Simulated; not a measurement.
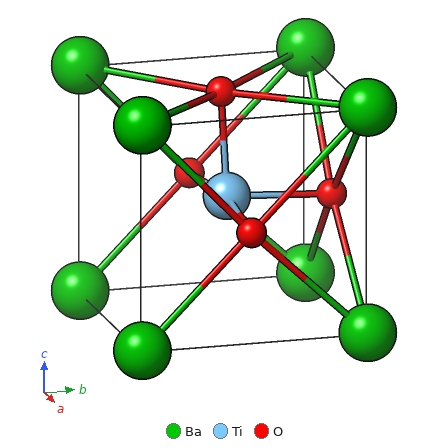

System: BaTiO₃, space group Amm2 (No. 38). The picture shows the cell.

Input file:
```
crystal:
  lattice:
    - [3.9496744853, 0.0, 0.0]
    - [0.0, 2.8285937929, 2.8389848126]
    - [0.0, -2.8285937929, 2.8389848126]
  atoms:
    - { symbol: Ba, position: [0.0, 0.0070645427, 0.0070645427] }
    - { symbol: Ti, position: [0.5, 0.5198990379, 0.5198990379] }
    - { symbol: O, position: [0.0, 0.4914239827, 0.4914239827] }
    - { symbol: O, position: [0.5, 0.4937231267, 0.9847693101] }
    - { symbol: O, position: [0.5, 0.9847693101, 0.4937231267] }
kpoints:
  mp_grid: { grid: [6, 6, 6] }
hamiltonian:
  xc: pbesol
scf:
  occupations: { method: fixed }
phonons:
  method: dfpt
  dielectric: true
  qpoints: [[0, 0, 0]]
  rigid_motions: translations
```

Command:
```bash
dft run input.yaml --threads 2 --pin off --max-ram 20275MiB --backend cpu --events-out ev --progress --plain --runs-dir out
```

How it was computed, with an electronic-structure code: Born effective charges by linear response at the zone centre, in units of the proton charge, Cartesian axes of the given cell; DFT, PBEsol, plane waves, PAW. Level: PBEsol, no spin polarisation.

```json
{"setting": "periodic directions", "value": "3"}
{"setting": "potentials", "value": "PAW"}
{"setting": "wave cutoff", "value": "420 eV"}
{"setting": "k mesh", "value": "6×6×6"}
```

What does the calculation give for the mean Born effective charge of each atom? The cases: Ba; Ti; O 1; O 2; O 3.

The largest in size is that of Ti, 6.37 e, and the charges add up to 0.00 e. O 1 is the most anisotropic: its diagonal components run from −5.56 to −2.00 e.

| atom | mean Born effective charge (e) | Born charge xx (e) | Born charge zz (e) |
| --- | --- | --- | --- |
| Ba | 2.80 | 2.757 | 2.799 |
| Ti | 6.37 | 6.932 | 5.709 |
| O 1 | −3.19 | −5.556 | −2.021 |
| O 2 | −2.99 | −2.066 | −3.244 |
| O 3 | −2.99 | −2.066 | −3.244 |

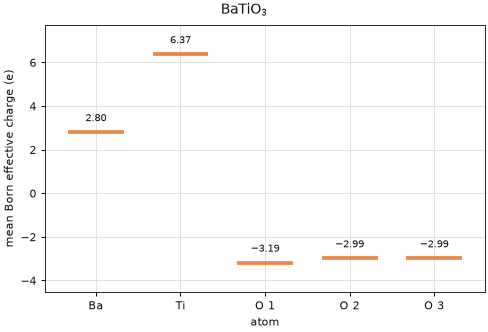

Timing: the PBEsol phonon run behind this took 2.3 min of wall time on 2 threads of AMD EPYC 7R13 (Zen 3), with a peak memory of 1.3 GiB. The host was shared, and the program was a development build.
